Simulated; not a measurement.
**Ti: 8 runs along one coordinate**

System: Ti (P-3m1, 2 atoms in the cell).
Method: DFT PBEsol, scalar-relativistic, plane waves, PAW, no spin polarisation.

The 8 runs differ only in the geometry, by a shift of atoms along one path in a fixed cell. The shift s is measured from run 5: Ti1 moves along the Cartesian direction (0.00, 0.00, 1.00), and Ti2 with it in fixed proportion. The structure derives from an entry of the Crystallography Open Database.

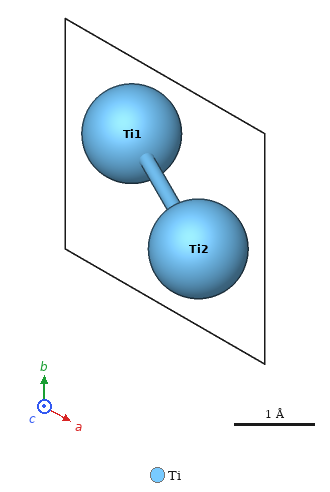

Figure 1. The structure of run 5 (ball-and-stick view of the cell of the calculation, along the c axis; atoms are numbered from 1 in the order of the input). An atom can appear more than once, as a periodic image.

## Input of run 5
```yaml
crystal:
  lattice:
    - [2.9004352003, 0.0, 0.0]
    - [-1.4502176001, 2.5118505655, 0.0]
    - [0.0, 0.0, 4.5909904468]
  atoms:
    - { symbol: Ti, position: [0.3333333333, 0.6666666667, 0.2598018065] }
    - { symbol: Ti, position: [0.6666666667, 0.3333333333, 0.7401981935] }
basis:
  ecutwfc: 420
kpoints:
  mp_grid: { grid: [24, 24, 14] }
hamiltonian:
  xc: pbesol
scf:
  occupations: { method: gaussian, width: 0.15 }
output:
  forces: true
  stress: true
  eigenvalues: true
```

Command:
```bash
dft run input.yaml --threads 2 --pin off --max-ram 5120MiB --backend cpu --events-out ev --progress --plain --runs-dir out
```

Lattice vectors (Å) and fractional positions of run 5:
```
   2.900435    0.000000    0.000000
  -1.450218    2.511851    0.000000
   0.000000    0.000000    4.590990
Ti  0.333333  0.666667  0.259802
Ti  0.666667  0.333333  0.740198
```

Run 3 differs from it as follows:
```diff
-    - { symbol: Ti, position: [0.3333333333, 0.6666666667, 0.2598018065] }
-    - { symbol: Ti, position: [0.6666666667, 0.3333333333, 0.7401981935] }
+    - { symbol: Ti, position: [0.3333333333, 0.6666666667, 0.2532672688] }
+    - { symbol: Ti, position: [0.6666666667, 0.3333333333, 0.7467327312] }
```

## Results, with one run withheld

```tsv
run	shift s of Ti1 (Å)	free energy per atom, from the lowest run given (meV)	pressure (GPa)	force along the path (eV/Å)
1	−0.1650	65.79	2.95	2.701
2	−0.1050	11.00	0.75	1.048
3	−0.0300	?	?	?
4	−0.0150	0.00	0.21	−0.446
5	0.0000	4.37	0.43	−0.727
6	0.0300	20.18	1.16	−1.407
7	0.0450	32.19	1.66	−1.803
8	0.0600	47.30	2.26	−2.235
```

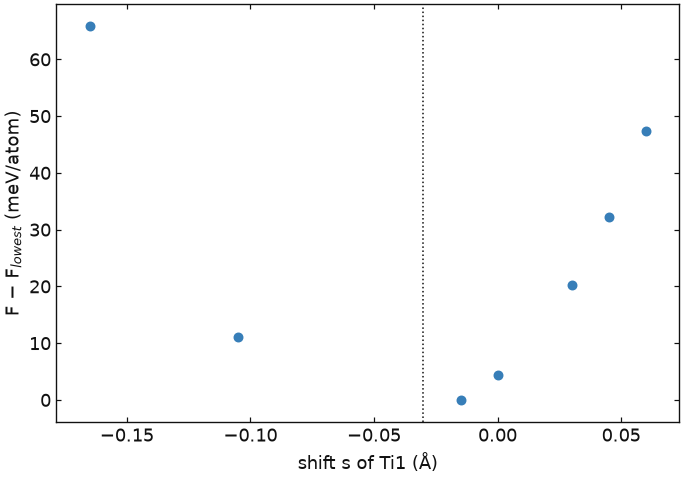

Figure 2. Free energy per atom of the runs given; the dotted line marks run 3.

Fit the runs given and predict run 3.

A cubic polynomial in the coordinate, fitted to the 7 runs given, misses them by at most 1.16 meV per atom. With x = s + 0.0214, it reads F = −2.8361 + 233.66 x + 4695.9 x² − 1755.9 x³ (meV per atom). At run 3 it gives −4.50 meV per atom, and the run itself gives −2.42. The slope of the fit gives a force −dF/ds of −0.305 eV/Å along the path (summed over the atoms that move), and the printed forces give −0.207 eV/Å. The fit has its minimum at s = −0.0459 Å. The fit misses that run by 2.08 meV per atom.

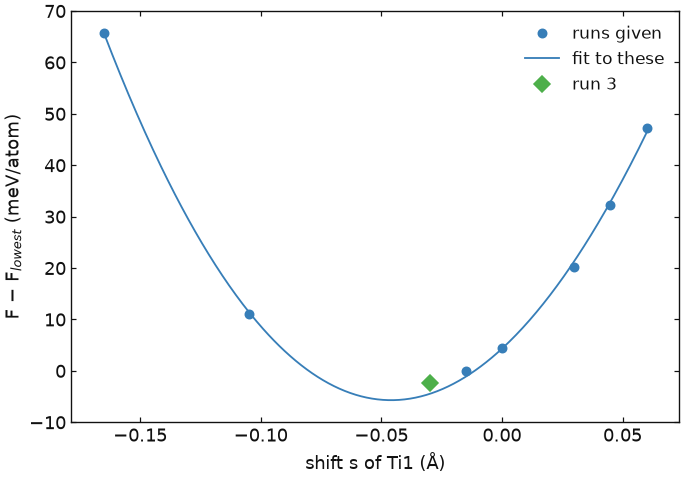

Figure 3. The fit and the withheld run.

## Output, shortened to warnings, some set-up lines, iterations and results (run 3)
```
Basis set: ecut = 420 eV, 627 PW (Γ), exchange–correlation on 40×40×64 points (8 copies of the dense FFT grid, shifted against one another)
Symmetry: 12 space group operations
k-points: 776 of 8064
Initial density: superposition of atomic densities (neutral atoms: chi_scale 0, normalization atom), corrected by the library's trained network
[...]
SCF iter   1: F=—  HF=-4947.809020 eV  |F-HF|=—  |Δ(HF+E_count)|=         —  Δρ=8.39e-3  dr2=1.80e-2  ethr=1.77e-3  ⟨swp⟩=3.3  Hψ=48184  notcnv=0
SCF iter   2: F=—  HF=-4947.803799 eV  |F-HF|=—  |Δ(HF+E_count)|=   5.22e-3  Δρ=3.77e-3  dr2=3.80e-3  ethr=7.49e-5  ⟨swp⟩=1.2  Hψ=19246  notcnv=0
SCF iter   3: F=—  HF=-4947.802734 eV  |F-HF|=—  |Δ(HF+E_count)|=   1.06e-3  Δρ=3.72e-4  dr2=4.46e-5  ethr=1.58e-5  ⟨swp⟩=3.0  Hψ=23033  notcnv=0
SCF iter   4: F=—  HF=-4947.802740 eV  |F-HF|=—  |Δ(HF+E_count)|=   6.39e-6  Δρ=3.05e-4  dr2=1.28e-4  ethr=1.86e-7  ⟨swp⟩=2.0  Hψ=20307  notcnv=0
SCF iter   5: F=—  HF=-4947.802709 eV  |F-HF|=—  |Δ(HF+E_count)|=   3.15e-5  Δρ=3.02e-5  dr2=1.59e-7  ethr=1.86e-7  ⟨swp⟩=2.0  Hψ=18313  notcnv=0
SCF iter   6: F=-4947.802709 eV  HF=-4947.802709 eV  |F-HF|=3.10e-9  |Δ(HF+E_count)|=   1.29e-7  Δρ=4.75e-6  dr2=4.02e-9  ethr=4.17e-10  ⟨swp⟩=4.7  Hψ=47217  notcnv=0
SCF 1 converged in 6 iterations: F = -4947.802709 eV  dr2 = 4.02e-9
SCF converged after 6 iterations
Free energy (F): -4947.802709 eV
Harris-Foulkes:  -4947.802709 eV  (|F-HF|=3.10e-9)
Internal energy: -4947.780134 eV  (E = F + TS)
E sigma→0 (E₀):  -4947.791421 eV
Entropy (-TS):   -0.022575 eV (-11.288 meV/atom)
Fermi energy:    13.859057 eV
--- Per-component energies (eV) ---
  E_band       = -300.099216
  E_kinetic    = 546.142498
  E_local      = -1585.447645  (includes V_loc(G=0)·N_el)
  E_nonlocal   = 18.784780
  E_hartree    = 652.663754
  E_xc         = -193.885665
  E_vxc        = -243.655065  (∫ρ·V_xc dr)
  E_paw        = -2045.122129  (= ΣΔE_a)
  E_vpaw       = -341.251746  (= ΣTr[D̂ρ^β])
  E_aug_tail   = 0.000212  (compensation charges beyond the density's cutoff)
  E_ewald      = -2341.194707
  E_core_change = 0.278769  (= ΣΔE_core)
  E_smearing   = -0.022575  (= −TS)
  E_closure    = 0.000000  (closes the sum)
  Σ components = -4947.802709   (vs F -4947.802709, Δ=0.00e0)
--- Forces (eV/Å), atoms counted from 1 ---
  atom   1  Ti     0.00000000    -0.00000000    -0.10340707
  atom   2  Ti    -0.00000000     0.00000000     0.10340707
  max |Σ_I F_I| component: 1.39e-17 eV/Å
--- Stress (GPa, compression-positive) ---
        0.072072      -0.000000      -0.000000
        0.000000       0.072072      -0.000000
       -0.000000      -0.000000       0.078567
  P = ⅓ Tr σ = 0.0742 GPa (0.742 kbar)
```

Run times: 8 timed runs behind this (PBEsol single point; inputs of 2 atoms) needed 4 to 4.6 s of wall time each (median 4.2 s), on 2 threads of AMD EPYC 9R45 (Zen 5). The hosts were shared with other jobs. The program was a development build.
